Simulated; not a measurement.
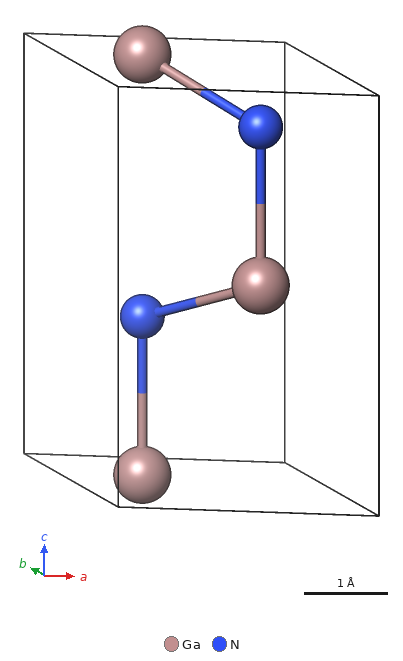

Lattice vibrations of a crystal of GaN, space group P6₃mc (No. 186), at the zone centre. A ball-and-stick model of the cell of the calculation, seen slightly off an axis.

Computed with DFT PBE, scalar-relativistic, plane waves, PAW. (plane-wave cutoff 420 eV; k-point mesh 12 × 12 × 6; occupations fixed; no spin polarisation)

Frequencies are those without the non-analytic (LO–TO) term.

**Give the spectrum at this point.**

The calculation's cell holds 4 atoms, so there are 9 optical modes, in 6 levels. The optical modes span 2E₂ + 2B₁ + A₁ + E₁. No level is unstable.

```json
{"level": "1", "symmetry": "E₂", "frequency (cm⁻¹)": "136", "activity": "Raman-active"}
{"level": "2", "symmetry": "B₁", "frequency (cm⁻¹)": "319", "activity": "silent"}
{"level": "3", "symmetry": "A₁", "frequency (cm⁻¹)": "501", "activity": "infrared- and Raman-active"}
{"level": "4", "symmetry": "E₁", "frequency (cm⁻¹)": "524", "activity": "infrared- and Raman-active"}
{"level": "5", "symmetry": "E₂", "frequency (cm⁻¹)": "532", "activity": "Raman-active"}
{"level": "6", "symmetry": "B₁", "frequency (cm⁻¹)": "656", "activity": "silent"}
```

The displacement patterns (one member of each degenerate set):

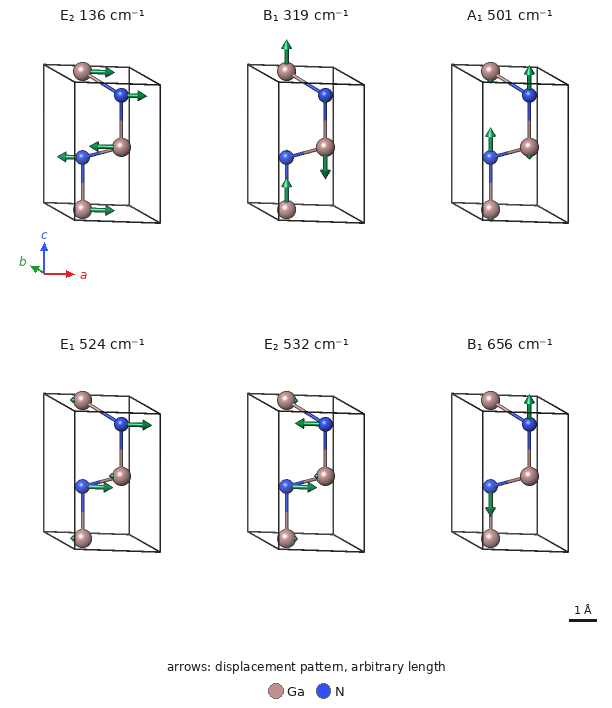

Time and hardware: the PBE phonon run behind this took 7.8 min of wall time on one thread of Arm Neoverse V1, with a peak memory of 1.4 GiB. Launch command: `dft run input.yaml --threads 1 --pin off --max-ram 3072MiB --backend cpu --events-out ev --progress --plain --runs-dir out`. The host was shared with other jobs. The program was a development build.
